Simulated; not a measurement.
## SiC: geometry relaxation (part 2 of 2)

The same run, continued: SiC (P6₃mc, 8 atoms in the cell); DFT, PBE, plane waves, PAW, no spin polarisation; cutoff 420 eV, 12×12×4 k-mesh, Gaussian smearing of 0.02 eV. The structure derives from a Materials Project entry.

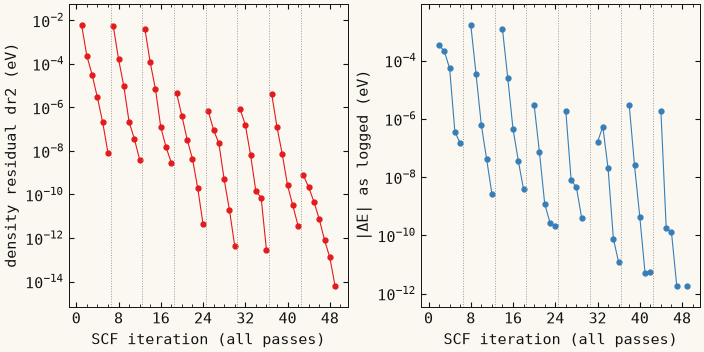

**Figure 1.** Convergence of the self-consistent field: density residual dr2 and size of the energy change against the SCF iteration. The dotted lines part the SCF passes of the relaxation: geometry steps, rejected trials and re-solves on a re-selected basis. The 8 passes take 6 to 7 iterations each, 49 in all.

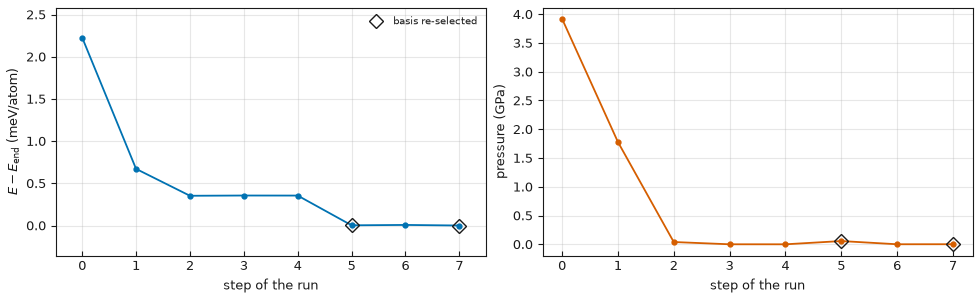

**Figure 2.** Progress of the relaxation, step by step (the first geometry is step 0 here and step 1 in the log).

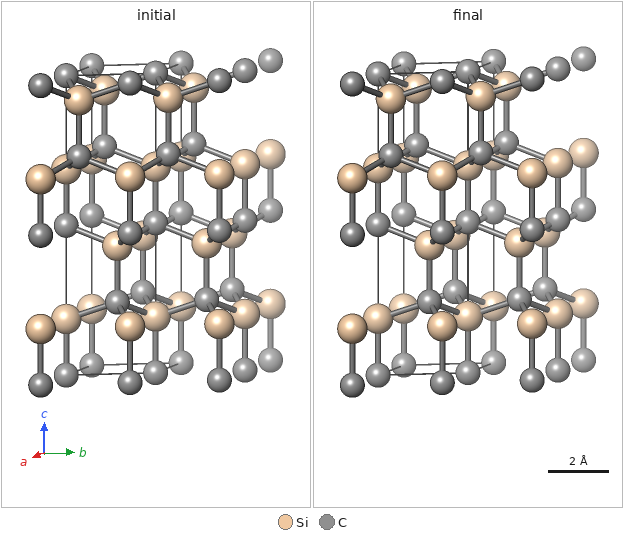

**Figure 3.** Before (left) and after (right) the relaxation, at one scale (ball-and-stick view of the cell of the calculation, repeated 2 × 2 × 1, seen slightly off an axis). The atoms keep their places relative to the cell (all moves are under 0.005 Å). Cell: a = b 3.076 → 3.094 Å (+0.6 %), c 10.071 → 10.129 Å (+0.6 %). Volume +1.8 %. Among the contacts that change: Si3–C5 1.882 → 1.893 Å, Si1–C8 1.884 → 1.896 Å, Si1–C5 1.894 → 1.905 Å. The space group stays P6_3mc (No. 186). After 5 geometry steps the energy has fallen by 2.2 meV per atom. Largest force component: 0.0062 eV/Å at the start, 0.00011 eV/Å at the end. The pressure goes from 3.92 to 0.00 GPa. The energy change given includes the shifts at the re-selections in mid-walk, which come without any move. A last SCF at the same geometry on a re-selected plane-wave basis shifts the energy by next to nothing (0.0 meV per atom). (Atoms are counted from 1 in the order of the input.)

```
basis re-selected at this cell: Δ(F+E_penalty+E_count) = -5.402e-5 eV, ΔP = +0.000 GPa vs the last step (what re-selecting the basis moved, of the pressure what is left beyond the Pulay correction that the steps carried, after the strain that the cell walked since its last selection, with what the two solves' SCF thresholds leave and, on support functions, any second-order correction that the steps lacked; it is no measure of the basis error at this ecutwfc). This SCF's stress stands 1.75e-3 GPa from its target on what of the cell is left free (relax.cell.stress_tol is 5.00e-2 GPa) and its largest allowed force component is 1.07e-4 eV/Å (relax.f_tol is 5.00e-3 eV/Å): within both
SCF converged after 7 iterations
Free energy (F): -3548.646417 eV
Harris-Foulkes:  -3548.646417 eV  (|F-HF|=1.36e-12)
Internal energy: -3548.646417 eV  (E = F + TS)
E sigma→0 (E₀):  -3548.646417 eV
Fermi energy:    10.475327 eV
--- Per-component energies (eV) ---
  E_band       = 110.128954
  E_kinetic    = 539.774511
  E_local      = -422.788130  (includes V_loc(G=0)·N_el)
  E_nonlocal   = 206.616527
  E_hartree    = 129.636572
  E_xc         = -421.022923
  E_vxc        = -436.195614  (∫ρ·V_xc dr)
  E_paw        = -2448.067450  (= ΣΔE_a)
  E_vpaw       = -36.551493  (= ΣTr[D̂ρ^β])
  E_aug_tail   = 0.000009  (compensation charges beyond the density's cutoff)
  E_ewald      = -1132.795533
  E_smearing   = -0.000000  (= −TS)
  E_closure    = 0.000000  (closes the sum)
  Σ components = -3548.646417   (vs F -3548.646417, Δ=0.00e0)
--- Forces (eV/Å), atoms counted from 1 ---
  atom   1  Si    -0.00000000     0.00000000     0.00008634
  atom   2  Si     0.00000000    -0.00000000     0.00008634
  atom   3  Si     0.00000000    -0.00000000     0.00009499
  atom   4  Si    -0.00000000     0.00000000     0.00009499
  atom   5  C      0.00000000     0.00000000    -0.00010711
  atom   6  C      0.00000000    -0.00000000    -0.00010711
  atom   7  C     -0.00000000     0.00000000    -0.00007418
  atom   8  C      0.00000000    -0.00000000    -0.00007418
  max |Σ_I F_I| component: 8.28e-8 eV/Å
--- Stress (GPa, compression-positive) ---
        0.000921       0.000000      -0.000000
        0.000000       0.000921       0.000000
       -0.000000       0.000000       0.001753
  P = ⅓ Tr σ = 0.0012 GPa (0.012 kbar)
--- Band table (eV; the first three rows and the last of 57) ---
  k-point 0: bands = ["-6.0023", "-4.8392", "-4.8032", "-2.4900", "0.8354", "5.0103", "5.0503", "8.1826", "8.1826", "8.6416", "8.6416", "8.7816", "8.7816", "9.3128", "9.3633", "9.3633", "14.3188", "14.8983", "15.4648", "15.5369", "16.2451", "16.2451", "16.2941", "16.2941"]
  k-point 1: bands = ["-5.9267", "-5.3301", "-4.1926", "-2.8139", "1.2820", "3.6143", "6.4725", "8.2191", "8.2191", "8.4889", "8.4889", "8.8847", "8.9516", "8.9516", "9.3081", "9.3081", "14.3729", "14.7492", "15.7204", "15.7314", "16.2901", "16.2901", "16.3203", "16.3203"]
  k-point 2: bands = ["-5.7013", "-5.7013", "-3.4858", "-3.4858", "2.3174", "2.3174", "7.8248", "7.8248", "8.3252", "8.3252", "8.3252", "8.3252", "9.1576", "9.1576", "9.1576", "9.1576", "14.5271", "14.5271", "15.9660", "15.9660", "16.3445", "16.3445", "16.3445", "16.3445"]
  k-point 56: bands = ["-1.4706", "-1.4706", "-1.3961", "-1.3961", "2.0508", "2.0508", "2.3404", "2.3404", "3.6855", "3.6855", "4.4128", "4.4128", "6.6333", "6.6333", "6.9391", "6.9391", "12.6035", "12.6035", "15.9557", "15.9557", "16.0349", "16.0349", "18.0197", "18.0197"]
--- Relaxed structure (6 steps of the walk, 6 accepted, 2 SCFs on fresh bases) ---
  F+E_penalty+E_count = -3548.64641703 eV   max|allowed force component| = 1.071e-4 eV/Å   (the final SCF, on the basis selected at the relaxed cell)
  cell:  # Å, volume = 83.9820 Å³
    - [3.094120345838931, -2.9040423340789678e-11, 1.801776842139338e-18]
    - [-1.5470601728943156, 2.679586821877327, -1.0089662294425902e-18]
    - [5.899499992492048e-18, -4.0862045394933715e-19, 10.129339837714008]
  atoms:
    - { symbol: Si, position: [0.6666666666666665, 0.33333333333333337, 0.9378441868924222] }
    - { symbol: Si, position: [0.33333333333333326, 0.6666666666666666, 0.43784418689242244] }
    - { symbol: Si, position: [9.412393155571767e-22, 9.774094467765222e-33, 0.6878995585195604] }
    - { symbol: Si, position: [9.412393155589582e-22, 1.0568540569824957e-32, 0.1878995585195605] }
    - { symbol: C, position: [0.6666666666666665, 0.33333333333333337, 0.749807451343397] }
    - { symbol: C, position: [0.33333333333333326, 0.6666666666666666, 0.24980745134339702] }
    - { symbol: C, position: [-2.2259503931657715e-21, -2.3688938315963e-32, 0.5004478032446199] }
    - { symbol: C, position: [-2.225950393164962e-21, -2.4524820593889221e-32, 0.0004478032446199019] }
```

Trajectory as extended XYZ (Å, eV, eV/Å), 8 frames, from step=1 to step=8
```
8
Lattice="3.0757 0.0000 0.0000 -1.5378 2.6636 0.0000 0.0000 0.0000 10.0706" Properties=species:S:1:pos:R:3:forces:R:3 step=1 energy=-3548.62860 pressure_GPa=3.92
Si    1.5378    0.8879    9.4447    0.0000   0.0000  -0.0062
Si    0.0000    1.7758    4.4094    0.0000   0.0000  -0.0062
Si    0.0000    0.0000    6.9275    0.0000   0.0000   0.0029
Si    0.0000    0.0000    1.8922    0.0000   0.0000   0.0029
C     1.5378    0.8879    7.5510    0.0000   0.0000   0.0057
C     0.0000    1.7758    2.5157    0.0000   0.0000   0.0057
C     0.0000    0.0000    5.0400    0.0000   0.0000  -0.0024
C     0.0000    0.0000    0.0046    0.0000   0.0000  -0.0024
8
Lattice="3.0857 0.0000 0.0000 -1.5428 2.6723 0.0000 0.0000 0.0000 10.1003" Properties=species:S:1:pos:R:3:forces:R:3 step=2 energy=-3548.64105 pressure_GPa=1.78
Si    1.5428    0.8908    9.4726    0.0000   0.0000  -0.0049
Si    0.0000    1.7815    4.4225    0.0000   0.0000  -0.0049
Si    0.0000    0.0000    6.9482    0.0000   0.0000  -0.0029
Si    0.0000    0.0000    1.8980    0.0000   0.0000  -0.0029
C     1.5428    0.8908    7.5731    0.0000   0.0000   0.0058
C     0.0000    1.7815    2.5230    0.0000   0.0000   0.0058
C     0.0000    0.0000    5.0546    0.0000   0.0000   0.0020
C     0.0000    0.0000    0.0044    0.0000   0.0000   0.0020
8
Lattice="3.0934 0.0000 0.0000 -1.5467 2.6790 0.0000 0.0000 0.0000 10.1296" Properties=species:S:1:pos:R:3:forces:R:3 step=3 energy=-3548.64360 pressure_GPa=0.04
Si    1.5467    0.8930    9.4999    0.0000   0.0000   0.0002
Si    0.0000    1.7860    4.4351    0.0000   0.0000   0.0002
Si    0.0000    0.0000    6.9681    0.0000   0.0000  -0.0003
Si    0.0000    0.0000    1.9033    0.0000   0.0000  -0.0003
C     1.5467    0.8930    7.5953    0.0000   0.0000   0.0003
C     0.0000    1.7860    2.5305    0.0000   0.0000   0.0003
C     0.0000    0.0000    5.0694    0.0000   0.0000  -0.0002
C     0.0000    0.0000    0.0046    0.0000   0.0000  -0.0002
8
Lattice="3.0941 0.0000 0.0000 -1.5470 2.6796 0.0000 0.0000 0.0000 10.1269" Properties=species:S:1:pos:R:3:forces:R:3 step=4 energy=-3548.64357 pressure_GPa=0.00
Si    1.5470    0.8932    9.4975    0.0000   0.0000  -0.0022
Si    0.0000    1.7864    4.4341    0.0000   0.0000  -0.0022
Si    0.0000    0.0000    6.9664    0.0000   0.0000  -0.0012
Si    0.0000    0.0000    1.9029    0.0000   0.0000  -0.0012
C     1.5470    0.8932    7.5931    0.0000   0.0000   0.0000
C     0.0000    1.7864    2.5297    0.0000   0.0000   0.0000
C     0.0000    0.0000    5.0678    0.0000   0.0000   0.0034
C     0.0000    0.0000    0.0044    0.0000   0.0000   0.0034
8
Lattice="3.0939 0.0000 0.0000 -1.5469 2.6794 0.0000 0.0000 0.0000 10.1284" Properties=species:S:1:pos:R:3:forces:R:3 step=5 energy=-3548.64358 pressure_GPa=-0.00
Si    1.5469    0.8931    9.4989    0.0000   0.0000   0.0002
Si    0.0000    1.7862    4.4347    0.0000   0.0000   0.0002
Si    0.0000    0.0000    6.9674    0.0000   0.0000   0.0003
Si    0.0000    0.0000    1.9031    0.0000   0.0000   0.0003
C     1.5469    0.8931    7.5944    0.0000   0.0000  -0.0003
C     0.0000    1.7862    2.5302    0.0000   0.0000  -0.0003
C     0.0000    0.0000    5.0688    0.0000   0.0000  -0.0002
C     0.0000    0.0000    0.0045    0.0000   0.0000  -0.0002
8
Lattice="3.0939 0.0000 0.0000 -1.5469 2.6794 0.0000 0.0000 0.0000 10.1284" Properties=species:S:1:pos:R:3:forces:R:3 step=6 energy=-3548.64640 pressure_GPa=0.06
Si    1.5469    0.8931    9.4989    0.0000   0.0000   0.0002
Si    0.0000    1.7862    4.4347    0.0000   0.0000   0.0002
Si    0.0000    0.0000    6.9674    0.0000   0.0000   0.0003
Si    0.0000    0.0000    1.9031    0.0000   0.0000   0.0003
C     1.5469    0.8931    7.5944    0.0000   0.0000  -0.0003
C     0.0000    1.7862    2.5302    0.0000   0.0000  -0.0003
C     0.0000    0.0000    5.0688    0.0000   0.0000  -0.0002
C     0.0000    0.0000    0.0045    0.0000   0.0000  -0.0002
8
Lattice="3.0941 0.0000 0.0000 -1.5471 2.6796 0.0000 0.0000 0.0000 10.1293" Properties=species:S:1:pos:R:3:forces:R:3 step=7 energy=-3548.64636 pressure_GPa=0.00
Si    1.5471    0.8932    9.4997    0.0000   0.0000   0.0001
Si    0.0000    1.7864    4.4351    0.0000   0.0000   0.0001
Si    0.0000    0.0000    6.9680    0.0000   0.0000   0.0001
Si    0.0000    0.0000    1.9033    0.0000   0.0000   0.0001
C     1.5471    0.8932    7.5951    0.0000   0.0000  -0.0001
C     0.0000    1.7864    2.5304    0.0000   0.0000  -0.0001
C     0.0000    0.0000    5.0692    0.0000   0.0000  -0.0001
C     0.0000    0.0000    0.0045    0.0000   0.0000  -0.0001
8
Lattice="3.0941 0.0000 0.0000 -1.5471 2.6796 0.0000 0.0000 0.0000 10.1293" Properties=species:S:1:pos:R:3:forces:R:3 step=8 energy=-3548.64642 pressure_GPa=0.00
Si    1.5471    0.8932    9.4997    0.0000   0.0000   0.0001
Si    0.0000    1.7864    4.4351    0.0000   0.0000   0.0001
Si    0.0000    0.0000    6.9680    0.0000   0.0000   0.0001
Si    0.0000    0.0000    1.9033    0.0000   0.0000   0.0001
C     1.5471    0.8932    7.5951    0.0000   0.0000  -0.0001
C     0.0000    1.7864    2.5304    0.0000   0.0000  -0.0001
C     0.0000    0.0000    5.0692    0.0000   0.0000  -0.0001
C     0.0000    0.0000    0.0045    0.0000   0.0000  -0.0001
```

This output came from the following input.

The input
```yaml
crystal:
  lattice:
    - [3.0756941497, 0.0, 0.0]
    - [-1.5378470748, 2.6636292679, 0.0]
    - [0.0, 0.0, 10.07064648]
  atoms:
    - { symbol: Si, position: [0.66666667, 0.33333333, 0.93784198] }
    - { symbol: Si, position: [0.33333333, 0.66666667, 0.43784198] }
    - { symbol: Si, position: [0.0, 0.0, 0.68789438] }
    - { symbol: Si, position: [0.0, 0.0, 0.18789438] }
    - { symbol: C, position: [0.66666667, 0.33333333, 0.74980259] }
    - { symbol: C, position: [0.33333333, 0.66666667, 0.24980259] }
    - { symbol: C, position: [0.0, 0.0, 0.50046005] }
    - { symbol: C, position: [0.0, 0.0, 0.00046005] }
basis:
  ecutwfc: 420
  ecutrho_ratio: 6
kpoints:
  mp_grid: { grid: [12, 12, 4] }
hamiltonian:
  xc: pbe
scf:
  occupations: { method: gaussian, width: 0.02 }
  algorithm: density_mixing
output:
  forces: true
  eigenvalues: true
  stress: true
relax:
  adjacent_minimum: "off"
  f_tol: 0.005
  max_steps: 80
  cell: { stress_tol: 0.05 }
```

Run as:
```bash
dft run input.yaml --threads 4 --pin off --max-ram 10240MiB --backend cpu --events-out ev --progress --plain --runs-dir out
```

Summary

| quantity | value |
| --- | --- |
| outcome | converged |
| space group (tolerance 0.01 Å) | P6₃mc (186) |
| electrons treated | 32 |
| free energy | −3548.6464 eV |
| Fermi energy | 10.475 eV |
| gap on the k-point mesh | 2.22 eV |
| pressure | 0.00 GPa |
| final volume | 83.98 Å³ |
| largest force (length of the vector) at the end | under 0.001 eV/Å |
| final cell | a = 3.094 Å, b = 3.094 Å, c = 10.129 Å, α = 90.00°, β = 90.00°, γ = 120.00° |
| hardware | 4 threads of Arm Neoverse V1, 24 GiB of memory available, shared host |
| wall time | 25 s (CPU time 96 s) |
| peak memory | 0.44 GiB |

Remarks

Settings noted for this run: basis.ecutrho_ratio set to 6; scf.algorithm set to density_mixing.
